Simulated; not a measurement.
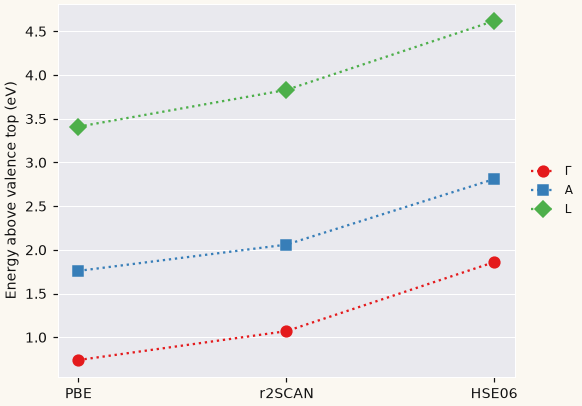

Lowest conduction level at each named k point, counted from the valence-band top at Γ, by several methods on one cell of InGa₃N₄, space group P3m1 (No. 156), 8 atoms in the cell, relaxed with r2SCAN; a = 3.267 Å, c = 10.718 Å (hexagonal axes). All runs are without spin-orbit coupling and carry no moments. The cell is at 5 GPa in PBE.

| method | program | Γ (eV) | A (eV) | L (eV) |
| --- | --- | --- | --- | --- |
| PBE | unnamed code | 0.74 | 1.76 | 3.41 |
| r2SCAN | unnamed code | 1.07 | 2.06 | 3.83 |
| HSE06 | unnamed code | 1.86 | 2.81 | 4.62 |

One method is left out: PBE0. Predict its row. It was run as: PBE0, built-in PAW set, 6×6×2 k mesh, 420 eV cutoff, fixed occupations.

Answer. PBE0 keeps the long-range exact exchange that HSE06 screens off, so it lies above HSE06, here by 0.68 eV at Γ. PBE0 gives 2.54 eV at Γ, 3.51 eV at A and 5.34 eV at L, which is +1.80 eV from PBE at Γ.

Does PBE0 shift these levels rigidly from PBE?

Answer. The shifts are +1.80 eV at Γ, +1.75 eV at A and +1.93 eV at L, and at points that aren't plotted +1.92 eV (M), +1.81 eV (K) and +1.85 eV (H): over the named points that both runs hold, a spread of 0.18 eV on a mean of 1.84 eV, so one shift describes them well.

How do the methods rank at Γ?

Answer. From low to high: PBE 0.74, r2SCAN 1.07, HSE06 1.86, PBE0 2.54 eV.

Settings. PBE: built-in PAW set, 12×12×4 k mesh, 420 eV cutoff, Fermi-Dirac smearing of 0.02 eV. r2SCAN: built-in PAW set, 12×12×4 k mesh, 500 eV cutoff, fixed occupations. HSE06: built-in PAW set, 6×6×2 k mesh, 420 eV cutoff, fixed occupations.

The cell comes from a database of computed structures, and whether it is the stable form of this composition wasn't checked. r2SCAN, HSE06 and PBE0: the PAW data sets were made with another functional. LDA, GGA and most meta-GGA functionals understate gaps. HSE06 and PBE0: the k mesh is thin for exact exchange.

Wall times with 8 atoms in the input: PBE band structure, 30 s; r2SCAN single point, 42 s; PBE0 single point, 5 min; HSE06 single point, 5.1 min. They ran on 4 threads of Intel Xeon at 2.5 GHz (Skylake/Cascade Lake). Launch command: `dft run input.yaml --threads 4 --pin off --max-ram 5529MiB --backend cpu --events-out ev --progress --plain --runs-dir out`. Each time covers all that its run computed. The hosts were shared, so the times are rough. The program was a development build.
